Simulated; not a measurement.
Input

```
crystal:
  lattice:
    - [0.0, 3.319521452, 3.319521452]
    - [3.319521452, 0.0, 3.319521452]
    - [3.319521452, 3.319521452, 0.0]
  atoms:
    - { symbol: Ti, position: [0.125, 0.125, 0.125] }
    - { symbol: Ti, position: [0.625, 0.125, 0.125] }
    - { symbol: Ti, position: [0.125, 0.125, 0.625] }
    - { symbol: Ti, position: [0.125, 0.625, 0.125] }
    - { symbol: Co, position: [0.5, 0.5, 0.5] }
    - { symbol: Co, position: [0.75, 0.75, 0.75] }
basis:
  ecutwfc: 500
kpoints:
  mp_grid: { grid: [10, 10, 10] }
hamiltonian:
  xc: r2scan
scf:
  occupations: { method: gaussian, width: 0.1 }
  lower_state_search: "off"
output:
  forces: true
  stress: true
  eigenvalues: true
  write_density: true
  write_potential: true
  elf: true
  volumetric_format: npy
```

Run with:

```sh
dft run input.yaml --threads 1 --pin off --max-ram 2560MiB --backend cpu --events-out ev --progress --plain --runs-dir out
```

Below, planes, directions and counts refer to the conventional cell (a = 6.64 Å, b = 6.64 Å, c = 6.64 Å, α = 90.00°, β = 90.00°, γ = 90.00°).

Space group Fd-3m; computed pressure about 28 GPa in this cell; computed without spin polarisation.

Theory: DFT r2SCAN, scalar-relativistic, plane waves, PAW.

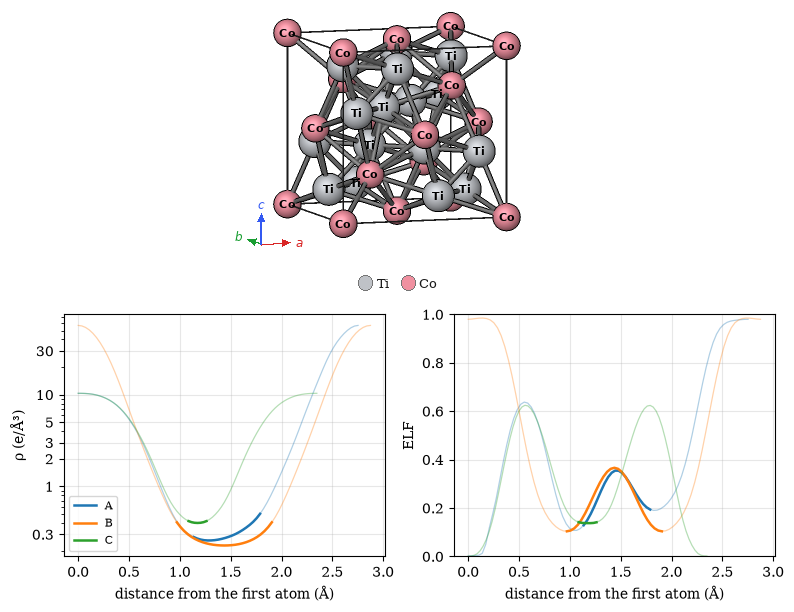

Ti₂Co. Valence pseudo-density and ELF along straight lines between neighbouring atoms. Thin, pale parts lie inside the atomic spheres. The structure is drawn too.

Core electrons are frozen (PAW), and the valence fields are smoothed inside the atomic spheres.

Which curve belongs to which contact (Co–Co, Ti–Co and Ti–Ti)? The first atom named is at distance zero.

Answer. Curve A: Ti–Co (2.75 Å): the density is about 0.26 e/Å³ at the midpoint; the ELF is about 0.35 at the midpoint. Curve B: Co–Co (2.87 Å): ρ at the midpoint is about 0.23 e/Å³; the ELF is about 0.35 at the midpoint. Curve C: Ti–Ti (2.35 Å): the density is about 0.4 e/Å³ at the midpoint; the ELF is about 0.15 at the midpoint (no shared electron pair shows on this line).

Run time: a run of the r2SCAN single point behind this (6 atoms in its input) took 21 s of wall time on one thread of Intel Xeon Platinum 8488C (Sapphire Rapids), with a peak memory of 0.7 GiB. The host was shared, and the program was a development build.
